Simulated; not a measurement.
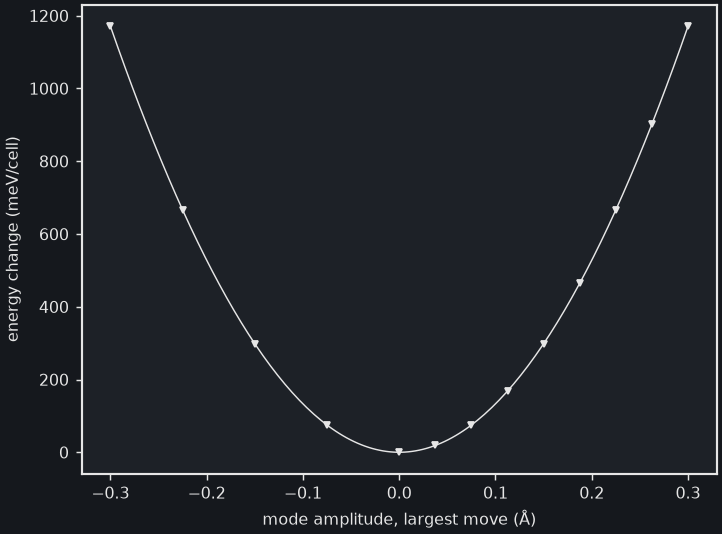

The picture above shows the energy change against mode amplitude.

Method: a normal mode of the cell frozen into a crystal at growing amplitude, by plane-wave density functional theory with PAW datasets, free energies less that of the undisturbed cell, pressure positive in compression; scalar-relativistic. Level: r2SCAN, no spin polarisation.

Question: For which of these solids was it computed?
A. BN, F-43m (No. 216), 6.0 Å³/atom
B. Cu, I4/mmm (No. 139), 11.5 Å³/atom
C. CaF₂, Fm-3m (No. 225), 13.6 Å³/atom
D. InP, F-43m (No. 216), 25.8 Å³/atom

Answer: D, InP: energy change from 0.0 meV/cell to 1171.0 meV/cell. The others give: Cu, energy change from 0.0 meV/cell to 103.7 meV/cell; CaF₂, energy change from 0.0 meV/cell to 316.7 meV/cell; BN, energy change from 0.0 meV/cell to 1512.7 meV/cell.

For BN, limits of the calculation: reference crystal is not relaxed.

For CaF₂, limits of the calculation: reference crystal is not relaxed.

For Cu, limits of the calculation: reference crystal is not relaxed.

Cost: 36 of the runs behind this (r2SCAN single point; inputs of 2 to 4 atoms) took 2.6 s to 1.7 min of wall time each (median 16 s), on 1 to 2 threads of Arm Neoverse V2 or Intel Xeon at 2.5 GHz (Skylake/Cascade Lake). The hosts were shared with other jobs. The program was a development build.
